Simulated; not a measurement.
# B₆As: what the fields show

```
B As
1.0
     6.12284    0.00000    0.00000
    -3.06142    5.30253    0.00000
     0.00000    0.00000   11.84372
B As
36 6
Direct
  0.89699 0.79398 0.11867
  0.56366 0.12732 0.45200
  0.23032 0.46065 0.78534
  0.89699 0.10301 0.11867
  0.56366 0.43634 0.45200
  0.23032 0.76968 0.78534
  0.51640 0.48360 0.30539
  0.18306 0.81694 0.63872
  0.84973 0.15027 0.97206
  0.51640 0.03280 0.30539
  0.18306 0.36613 0.63872
  0.84973 0.69946 0.97206
  0.96720 0.48360 0.30539
  0.63387 0.81694 0.63872
  0.30054 0.15027 0.97206
  0.69946 0.84973 0.02794
  0.36613 0.18306 0.36128
  0.03280 0.51640 0.69461
  0.15027 0.84973 0.02794
  0.81694 0.18306 0.36128
  0.48360 0.51640 0.69461
  0.15027 0.30054 0.02794
  0.81694 0.63387 0.36128
  0.48360 0.96720 0.69461
  0.76968 0.23032 0.21466
  0.43634 0.56366 0.54800
  0.10301 0.89699 0.88133
  0.76968 0.53935 0.21466
  0.43634 0.87268 0.54800
  0.10301 0.20602 0.88133
  0.46065 0.23032 0.21466
  0.12732 0.56366 0.54800
  0.79398 0.89699 0.88133
  0.20602 0.10301 0.11867
  0.87268 0.43634 0.45200
  0.53935 0.76968 0.78534
  0.33333 0.66667 0.26747
  0.00000 0.00000 0.60080
  0.66667 0.33333 0.93413
  0.33333 0.66667 0.06587
  0.00000 0.00000 0.39920
  0.66667 0.33333 0.73253
```

Space group R-3m; a cell that goes back to a database of computed crystals (as listed there, or changed since), not necessarily the ambient phase.

Theory: DFT PBEsol, scalar-relativistic, plane waves, PAW.

The density is the valence pseudo-density of a PAW calculation; it isn't the true density close to the nuclei.

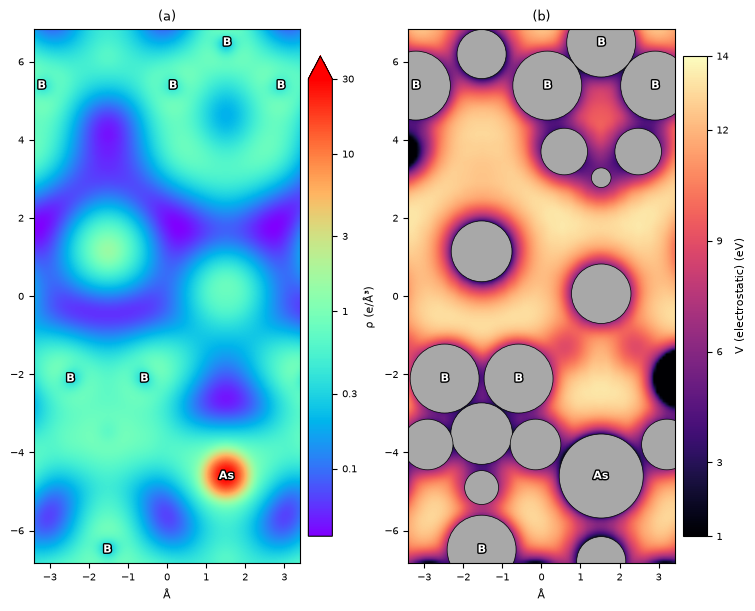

Figure 1. (a) valence pseudo-density; (b) electrostatic potential (local pseudopotential plus Hartree) felt by an electron on the (011) plane of the conventional cell. Grey discs cover the atomic cores in the potential map.

> What does the map show?

- The plane passes through B and As nuclei.
- Atoms just off the plane (B, 0.4 Å away and As, 0.7 Å away) can leave unmarked features too.
- B–B (1.77 Å): ρ at the midpoint is about 0.79 e/Å³.
- B–B (1.89 Å): the density is about 0.66 e/Å³ at the midpoint.
- Between the atoms the lowest density in this plane is 0.04 e/Å³.
- Outside the cores the potential energy rises away from the atoms and is highest about 1.8 Å from the nearest atoms; its zero is arbitrary.

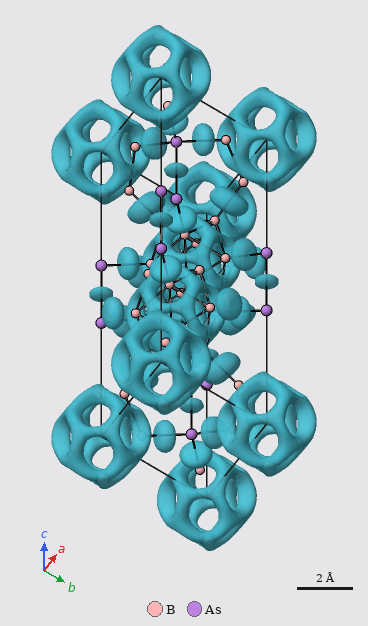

Figure 2. Isosurface of the ELF at 0.75 (cyan), seen at an oblique angle. Core shells and regions of very low density are left out. Sticks mark near contacts.

> Identify the bonds, lone pairs and shells in this picture.

The surface consists of three regions between bonded As–As atoms (shared pairs), 18 regions between bonded As–B atoms (shared pairs), nine regions between bonded B–B atoms (shared pairs) and three pockets between the atoms, centred on no nucleus (multi-centre or interstitial), counted in one cell of 42 atoms. Regions shared between cells count once. Along the contacts the grid gives the following. B–B (1.73 Å): the ELF peaks at about 0.85 between the atoms. B–As (1.99 Å): the ELF peaks at about 0.90 between the atoms.

> Does the calculation give a band gap?

It is gapped, with a Kohn–Sham gap of 2.6 eV at the computed k-points (the band edges may lie off the mesh, which would make the gap smaller).

Run time: the PBEsol cell relaxation behind this (14 atoms in its input) took 40 s on 4 threads of Intel Xeon at 2.5 GHz (Skylake/Cascade Lake), with a peak memory of 0.61 GiB. Command: `dft run input.yaml --threads 4 --pin off --max-ram 10240MiB --backend cpu --events-out ev --progress --plain --runs-dir out`. The host was shared, and the program was a development build.
